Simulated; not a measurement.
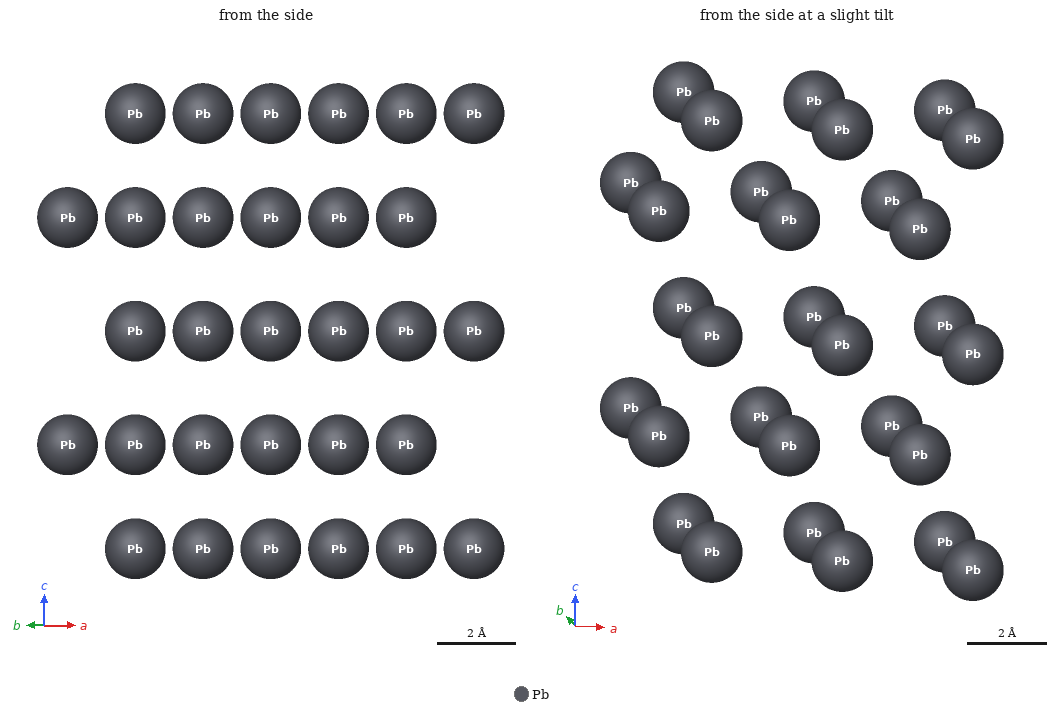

A spheres-only picture of a periodic slab, seen from the side and from the side at a slight tilt. The surface normal points up in side views; the vacuum is left out. 3×2 cells are drawn in the plane, with atoms at the edges repeated.

The cell holds 5 Pb. The slab was cut from bulk Pb (P6_3/mmc).

What is the slab's thickness, atom centre to atom centre?

About 11 Å from the lowest to the highest atom.

What layers make up the slab, from top to bottom?

Five planes: Pb / Pb / Pb / Pb / Pb.

Give the Miller indices of the face.

(0 0 1).

Results below were computed with DFT r2SCAN, scalar-relativistic, plane waves, PAW; the settings were plane waves to 500 eV, 12×12×1 k-mesh, Gaussian smearing of 0.1 eV, no spin polarisation.

What is the work function on either side?

3.62 eV on both faces.

Origin of the cell: a structure based on an entry of the Crystallography Open Database, from which, or from its relaxed cell, a slab was cut. The atoms were relaxed in a fixed cell with the program, DFT r2SCAN, scalar-relativistic, plane waves, PAW.

The r2SCAN relaxation behind this (5 atoms in its input) needed 81 s (wall time) on one thread (processor not recorded). The program was a development build.
